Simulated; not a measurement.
## GaAs: 5 runs along one coordinate

System: GaAs (I-4m2, 2 atoms in the cell).
Method: DFT PBE, scalar-relativistic, plane waves, PAW, no spin polarisation.

The 5 runs differ only in the geometry, by a strain of the cell at fixed fractional positions. Against run 3, the strain is εxx = η and εyy = η. The structure derives from an entry of the Crystallography Open Database.

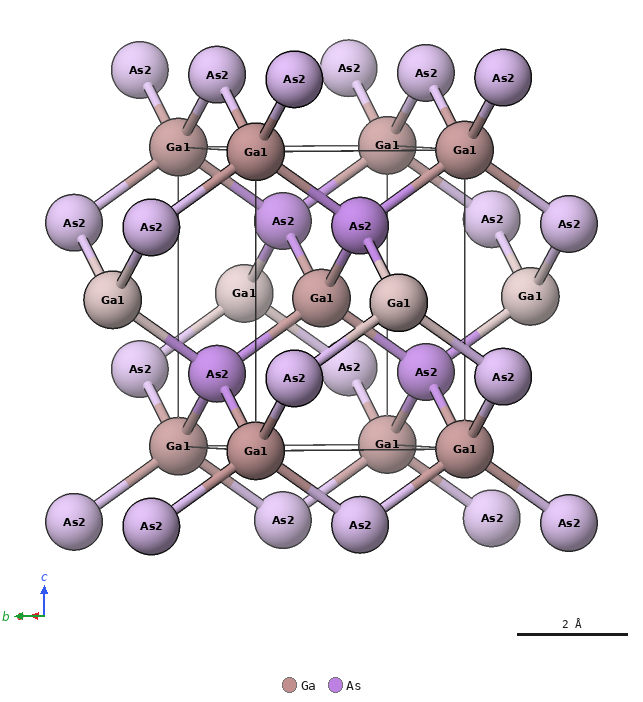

Figure 1. The structure of run 3 (ball-and-stick view of the cell 2 times as large as that of the calculation, set on its symmetry axes, seen at an oblique angle; neighbours outside the cell are drawn fainter; atoms are numbered from 1 in the order of the input).

### Input of run 3
```yaml
crystal:
  lattice:
    - [0.0, 2.8726922674, 2.729057654]
    - [2.8726922674, 0.0, 2.729057654]
    - [2.8726922674, 2.8726922674, 0.0]
  atoms:
    - { symbol: Ga, position: [0.0, 0.0, 0.0] }
    - { symbol: As, position: [0.75, 0.75, 0.75] }
basis:
  ecutwfc: 420
kpoints:
  mp_grid: { grid: [10, 10, 10] }
hamiltonian:
  xc: pbe
scf:
  occupations: { method: gaussian, width: 0.03 }
output:
  forces: true
  stress: true
  eigenvalues: true
```

Command:
```bash
dft run input.yaml --threads 2 --pin off --max-ram 5120MiB --backend cpu --events-out ev --progress --plain --runs-dir out
```

Lattice vectors (Å) and fractional positions of run 3:
```
   0.000000    2.872692    2.729058
   2.872692    0.000000    2.729058
   2.872692    2.872692    0.000000
Ga  0.000000  0.000000  0.000000
As  0.750000  0.750000  0.750000
```

Run 4 differs from it as follows:
```diff
-    - [0.0, 2.8726922674, 2.729057654]
-    - [2.8726922674, 0.0, 2.729057654]
-    - [2.8726922674, 2.8726922674, 0.0]
+    - [0.0, 2.9445095741, 2.729057654]
+    - [2.9445095741, 0.0, 2.729057654]
+    - [2.9445095741, 2.9445095741, 0.0]
```

### Results, with one run withheld

| run | strain parameter η (%) | free energy per atom, from the lowest run given (meV) | pressure (GPa) | gap on the mesh (eV) |
| --- | --- | --- | --- | --- |
| 1 | −5.0000 | 103.26 | 13.41 | 1.25 |
| 2 | −2.5000 | 33.80 | 7.86 | 0.82 |
| 3 | 0.0000 | 0.00 | 3.47 | 0.34 |
| 4 | 2.5000 | ? | ? | ? |
| 5 | 5.0000 | 15.60 | −2.58 | 0.26 |

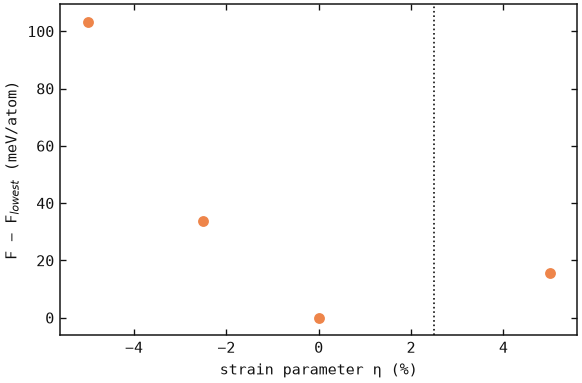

Figure 2. Free energy per atom of the runs given; the dotted line marks run 4.

Estimate the energy of run 4 from the others.

A quadratic polynomial in the coordinate, fitted to the 4 runs given, misses them by at most 1.73 meV per atom. With x = η + 0.6250, it reads F = 5.0731 − 11.705 x + 2.4204 x² (meV per atom). At run 4 it gives −7.87 meV per atom, and the run itself gives −4.26. The fit has its minimum at η = 1.7930 %. So low a polynomial doesn't follow these energies more closely. The gap on the mesh lies between 0.11 eV (run 4) and 1.25 eV (run 1); run 4 has 0.11 eV. These are gaps of this functional on this mesh, which can miss the band edges; they aren't the measured gap.

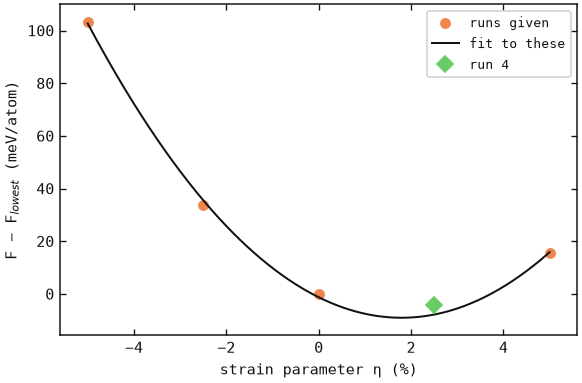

Figure 3. The fit and the withheld run.

### Output, shortened to warnings, some set-up lines, iterations and results (run 4)
```
Basis set: ecut = 420 eV, 925 PW (Γ), exchange–correlation on 54×54×60 points (8 copies of the dense FFT grid, shifted against one another)
Symmetry: 8 space group operations
k-points: 102 of 1000 (time reversal used)
Initial density: superposition of atomic densities (neutral atoms: chi_scale 0, normalization atom), corrected by the library's trained network
[...]
SCF iter   1: F=—  HF=-8639.830827 eV  |F-HF|=—  |Δ(HF+E_count)|=         —  Δρ=1.74e-3  dr2=2.46e-3  ethr=1.77e-3  ⟨swp⟩=6.0  Hψ=8817  notcnv=0
SCF iter   2: F=—  HF=-8639.829899 eV  |F-HF|=—  |Δ(HF+E_count)|=   9.29e-4  Δρ=8.64e-4  dr2=3.17e-4  ethr=8.78e-6  ⟨swp⟩=2.0  Hψ=3978  notcnv=0
SCF iter   3: F=—  HF=-8639.829829 eV  |F-HF|=—  |Δ(HF+E_count)|=   7.02e-5  Δρ=2.80e-4  dr2=4.24e-5  ethr=1.13e-6  ⟨swp⟩=2.0  Hψ=2754  notcnv=0
SCF iter   4: F=—  HF=-8639.829851 eV  |F-HF|=—  |Δ(HF+E_count)|=   2.29e-5  Δρ=1.44e-4  dr2=1.29e-5  ethr=1.51e-7  ⟨swp⟩=2.0  Hψ=2652  notcnv=0
SCF iter   5: F=—  HF=-8639.829859 eV  |F-HF|=—  |Δ(HF+E_count)|=   7.36e-6  Δρ=3.99e-5  dr2=8.17e-7  ethr=4.61e-8  ⟨swp⟩=2.0  Hψ=2244  notcnv=0
SCF iter   6: F=-8639.829859 eV  HF=-8639.829859 eV  |F-HF|=1.51e-9  |Δ(HF+E_count)|=   5.51e-7  Δρ=5.70e-6  dr2=2.41e-8  ethr=3.57e-10  ⟨swp⟩=3.0  Hψ=7815  notcnv=0
SCF 1 converged in 6 iterations: F = -8639.829859 eV  dr2 = 2.41e-8
SCF converged after 6 iterations
Free energy (F): -8639.829859 eV
Harris-Foulkes:  -8639.829859 eV  (|F-HF|=1.51e-9)
Internal energy: -8639.829858 eV  (E = F + TS)
E sigma→0 (E₀):  -8639.829859 eV
Entropy (-TS):   -0.000001 eV (-0.001 meV/atom)
Fermi energy:    7.758216 eV
--- Per-component energies (eV) ---
  E_band       = -326.716776
  E_kinetic    = 218.187712
  E_local      = -3977.987480  (includes V_loc(G=0)·N_el)
  E_nonlocal   = -245.800661
  E_hartree    = 1997.642646
  E_xc         = -147.839154
  E_vxc        = -136.632000  (∫ρ·V_xc dr)
  E_paw        = -3824.365874  (= ΣΔE_a)
  E_vpaw       = -179.772226  (= ΣTr[D̂ρ^β])
  E_aug_tail   = -0.000096  (compensation charges beyond the density's cutoff)
  E_ewald      = -2659.666952
  E_smearing   = -0.000001  (= −TS)
  E_closure    = -0.000000  (closes the sum)
  Σ components = -8639.829859   (vs F -8639.829859, Δ=0.00e0)
--- Forces (eV/Å), atoms counted from 1 ---
  atom   1  Ga    -0.00000000    -0.00000000     0.00000000
  atom   2  As     0.00000000     0.00000000     0.00000000
  max |Σ_I F_I| component: 8.67e-17 eV/Å
--- Stress (GPa, compression-positive) ---
       -1.171451      -0.000000      -0.000000
        0.000000      -1.171451       0.000000
        0.000000       0.000000       2.590239
  P = ⅓ Tr σ = 0.0824 GPa (0.824 kbar)
```

Timing: 5 timed runs behind this (PBE single point; inputs of 2 atoms) needed 2.9 to 8.4 s of wall time each (median 7.5 s), on 2 threads of Intel Xeon at 2.5 GHz (Skylake/Cascade Lake). The hosts were shared, so the times are rough. The program was a development build.
